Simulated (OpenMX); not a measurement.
# YTe: 7 runs along one coordinate

System: YTe (Fm-3m, 2 atoms in the cell).
Method: Kohn-Sham DFT of a periodic cell, PBE, OpenMX 2013 PBE set, no spin polarisation (OpenMX 3.8.5).

The 7 runs differ only in the geometry, by an even scaling of the cell at fixed fractional positions. The structure derives from an entry of the Crystallography Open Database.

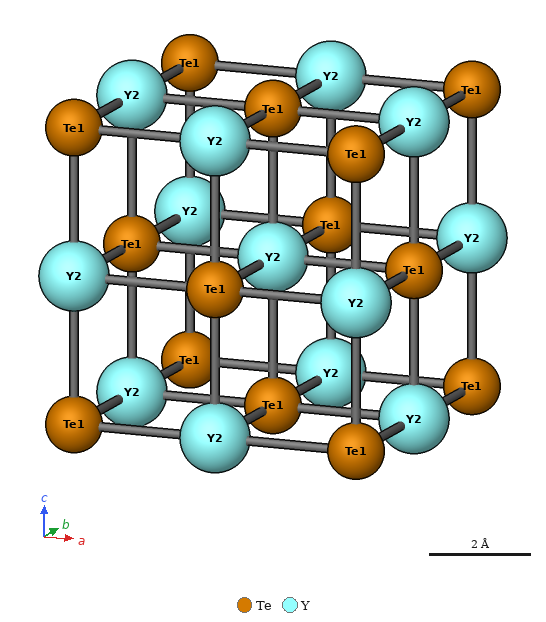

Figure 1. The structure of run 4 (ball-and-stick view of the cell 4 times as large as that of the calculation, set on its symmetry axes, seen slightly off an axis; atoms are numbered from 1 in the order of the input).

### Input of run 4
```
System.CurrrentDirectory             ./
System.Name                          YTe
DATA.PATH                            ./DFT_DATA13
level.of.stdout                      1
level.of.fileout                     1
Species.Number                       2
<Definition.of.Atomic.Species
  Te  Te7.0-s3p2d2f1         Te_PBE13
  Y   Y8.0-s3p2d2            Y_PBE13
Definition.of.Atomic.Species>

Atoms.Number                         2
Atoms.SpeciesAndCoordinates.Unit     FRAC
<Atoms.SpeciesAndCoordinates
    1  Te    0.0000000000    0.0000000000    0.0000000000   8.000  8.000
    2  Y     0.5000000000    0.5000000000    0.5000000000   5.500  5.500
Atoms.SpeciesAndCoordinates>

Atoms.UnitVectors.Unit               Ang
<Atoms.UnitVectors
     0.0000000000    3.0400000000    3.0400000000
     3.0400000000    0.0000000000    3.0400000000
     3.0400000000    3.0400000000    0.0000000000
Atoms.UnitVectors>

scf.XcType                           GGA-PBE
scf.SpinPolarization                 off
scf.ElectronicTemperature            580.226
scf.energycutoff                     500.0
scf.maxIter                          100
scf.EigenvalueSolver                 band
scf.Kgrid                            9 9 9
scf.Mixing.Type                      rmm-diisk
scf.Init.Mixing.Weight               0.05
scf.Min.Mixing.Weight                0.001
scf.Max.Mixing.Weight                0.3
scf.Mixing.History                   25
scf.Mixing.StartPulay                8
scf.criterion                        1.0e-8
scf.stress.tensor                    on
MD.Type                              nomd
```

Command:
```bash
openmx YTe.dat -nt 1 > YTe.std
```

Run 6 has the same physical settings and fractional positions; its lattice vectors (Å) are:
```
   0.000000    3.080005    3.080005
   3.080005    0.000000    3.080005
   3.080005    3.080005    0.000000
```

### Results, with one run withheld

| run | volume per atom (Å³) | free energy per atom, from the lowest run given (meV) |
| --- | --- | --- |
| 1 | 26.409 | 86.88 |
| 2 | 26.971 | 57.95 |
| 3 | 27.533 | 35.75 |
| 4 | 28.094 | 19.27 |
| 5 | 28.656 | 8.03 |
| 6 | 29.218 | ? |
| 7 | 29.780 | 0.00 |

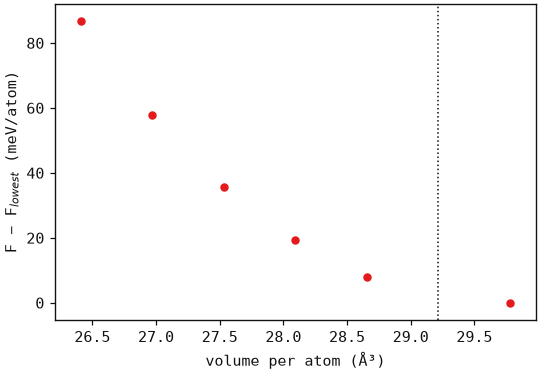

Figure 2. Free energy per atom of the runs given; the dotted line marks run 6.

What should run 6 give?

A cubic polynomial in V^(−2/3) (the Birch–Murnaghan form), fitted to the 6 runs given, misses them by at most 0.09 meV per atom. With x = V^(−2/3) − 0.10878 Å⁻², it reads F = 25.06 + 10859 x + 1.172e+06 x² − 7.2985e+05 x³ (meV per atom). At run 6 it gives 1.82 meV per atom, and the run itself gives 1.86. The fit has its minimum at 29.744 Å³ per atom, where V d²F/dV² gives 61.4 GPa: the bulk modulus at this level, since symmetry fixes the shape and the positions.

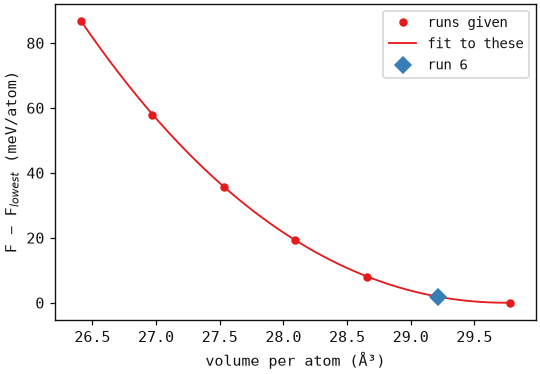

Figure 3. The fit and the withheld run.

### Some lines of the output (run 6)
```
[...]
  Cell_Volume =    394.348863102418 (Bohr^3)
        Total energy (Hartree) at MD = 1
   kloop=0
   kloop=1
   kloop=364
```

Notes: Points of doubt noted for this run: few d functions beyond semicore. With a small basis of atomic orbitals these values can differ much from converged plane-wave results.

Timing: 7 timed runs behind this (PBE single point; inputs of 2 atoms) took 1.7 to 2.1 min of wall time each (median 1.9 min), on one thread of Arm Neoverse V1. The hosts were shared, so the times are rough.
